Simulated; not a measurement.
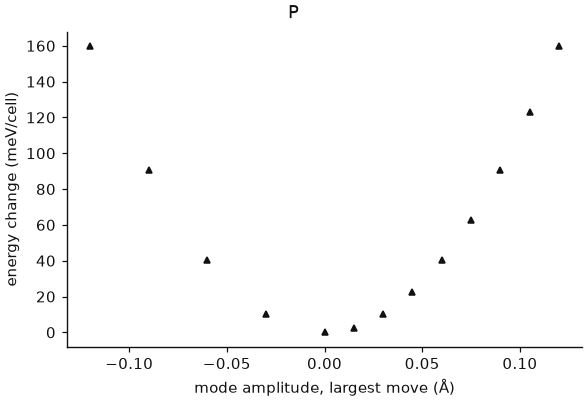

The plot gives the computed energy change against mode amplitude for P, space group Pmna (No. 53).

Starting cell:
```yaml
crystal:
  lattice:
    - [-3.28437, 0.00000, 0.00000]
    - [0.00000, 0.00000, -4.43691]
    - [0.00000, -69.74949, 0.00000]
  atoms:
    - { symbol: P, position: [0.00000, 0.41738, 0.01516] }
    - { symbol: P, position: [0.00000, 0.41738, 0.51516] }
    - { symbol: P, position: [0.00000, 0.58262, 0.48484] }
    - { symbol: P, position: [0.00000, 0.58262, 0.98484] }
    - { symbol: P, position: [0.50000, 0.91738, 0.48484] }
    - { symbol: P, position: [0.50000, 0.91738, 0.98484] }
    - { symbol: P, position: [0.50000, 0.08262, 0.01516] }
    - { symbol: P, position: [0.50000, 0.08262, 0.51516] }
```

Displacement pattern for amplitude 1 (x, y, z for each atom, in the order of the cell):
```csv
atom,x,y,z
P1,0.00,0.00,0.00
P2,0.00,-0.01,1.00
P3,0.00,0.01,-1.00
P4,0.00,0.00,0.00
P5,0.00,-0.01,-1.00
P6,0.00,0.00,0.00
P7,0.00,0.00,0.00
P8,0.00,0.01,1.00
```

Computed with an electronic-structure code: a normal mode of the cell frozen into a crystal at growing amplitude, by plane-wave density functional theory with PAW datasets, free energies less that of the undisturbed cell, pressure positive in compression; scalar-relativistic. Level: PBEsol, no spin polarisation.

- wave cutoff: 420 eV
- k mesh: 8×6×1
- occupations: Gaussian
- smearing width: 0.05 eV
- k shift: (0, 0, 0) (mesh steps)
- start: relaxed

The points at mode amplitude −0.09, −0.03, 0.06 and 0.12 follow from computed ones by symmetry.

From this curve and the settings, what does the calculation give for the force along the mode, pressure and gap on the k mesh at the same points?

The force along the mode falls from 2.62 eV/Å at mode amplitude −0.120 Å to −2.62 eV/Å at 0.120 Å, and changes sign near 0.000 Å. The pressure goes from 0.025 GPa at mode amplitude −0.120 Å to 0.025 GPa at 0.120 Å, not monotonically, with a low of 0.002 GPa at 0.000 Å. The gap on the k mesh stays open and runs from 0.503 eV at mode amplitude −0.120 Å to 0.503 eV at 0.120 Å, with its largest value, 0.702 eV, at 0.000 Å.

```
mode amplitude, largest move (Å)  force along the mode (eV/Å)  pressure (GPa)  gap on the k mesh (eV)
                          -0.120                         2.62           0.025                   0.503
                          -0.090                         1.99           0.015                   0.667
                          -0.060                         1.34           0.008                   0.686
                          -0.030                         0.68           0.004                   0.698
                           0.000                         0.00           0.002                   0.702
                           0.015                        -0.34           0.003                   0.701
                           0.030                        -0.68           0.004                   0.698
                           0.045                        -1.01           0.005                   0.693
                           0.060                        -1.34           0.008                   0.686
                           0.075                        -1.67           0.011                   0.677
                           0.090                        -1.99           0.015                   0.667
                           0.105                        -2.31           0.020                   0.597
                           0.120                        -2.62           0.025                   0.503
```

Run times: 9 of the runs behind this (PBEsol single point; inputs of 8 atoms) took 14 to 19 s of wall time each (median 15 s), on 2 threads of AMD EPYC 7R43 (Zen 3). Launch command: `dft run input.yaml --threads 2 --pin off --max-ram 5120MiB --backend cpu --events-out ev --progress --plain --runs-dir out`. The hosts were shared, and the program was a development build.
